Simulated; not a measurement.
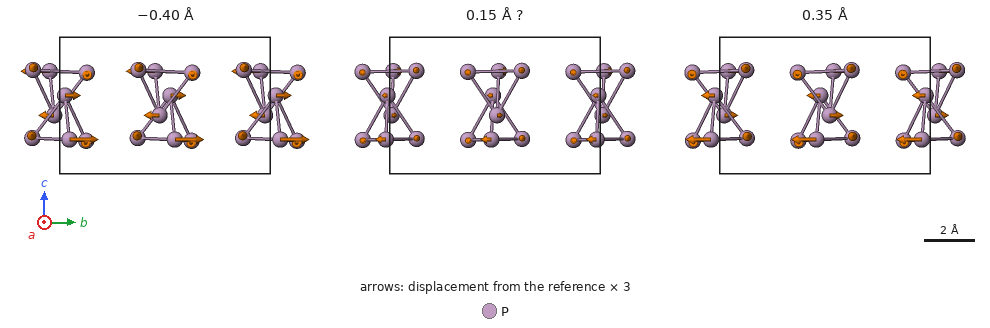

A scan of crystalline P (C2/m): a normal mode at the zone centre is frozen in with the cell fixed, the amplitude being the largest displacement of an atom. A ball-and-stick model of the conventional cell (2 times the calculation's cell), seen along the a axis. Orange arrows: displacements from the reference. Lengths and directions refer to the drawn axes.

Theory: DFT r2SCAN, scalar-relativistic, plane waves, PAW. Settings: plane-wave cutoff 500 eV; k-point mesh 4 × 4 × 4; occupations gaussian; smearing width 0.05 eV; no spin polarisation. Energies (free energies at the smearing named) are counted from the relaxed crystal.

```
largest displacement (Å)  E − E(ref) (meV/cell)
                   −0.40                  137.4
                   −0.20                   13.9
                    0.00                    0.0
                    0.05                    0.4
                    0.10                    2.1
                    0.15                      ?
                    0.25                   28.1
                    0.30                   51.3
                    0.35                   86.6
```

### Fill in the missing row.

A straight line between the two neighbours gives 10.8 meV/cell. A cubic through the four nearest rows (0.05, 0.10, 0.25, 0.30) gives, with Lagrange weights, (−0.3000)(0.4) + (1.0000)(2.1) + (0.5000)(28.1) + (−0.2000)(51.3) = 5.8 meV/cell. The calculation gives 6.0 meV/cell, so the cubic is 0.2 meV/cell too low and the straight line 4.8 meV/cell too high, as the curve bends upwards here.

The whole profile:

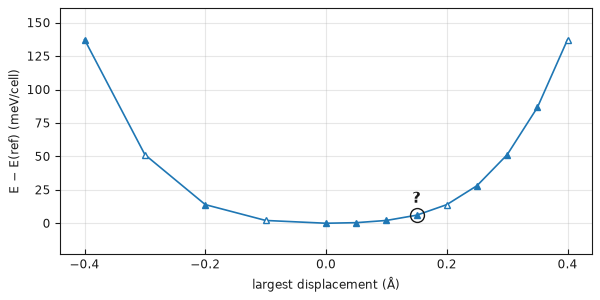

Limits of the set-up: layers or molecules are held without a dispersion correction, so any spacing between them is unreliable.

Wall-clock times, where recorded: r2SCAN single point (9 runs, 8 atoms), 11 to 17 s each; r2SCAN phonon run, 4.2 min. They ran on 2 threads of AMD EPYC 7R32 (Zen 2). Launch command: `dft run input.yaml --threads 2 --pin off --max-ram 5120MiB --backend cpu --events-out ev --progress --plain --runs-dir out`. Each time covers all that its run computed. The hosts were shared, so the times are rough. The program was a development build.
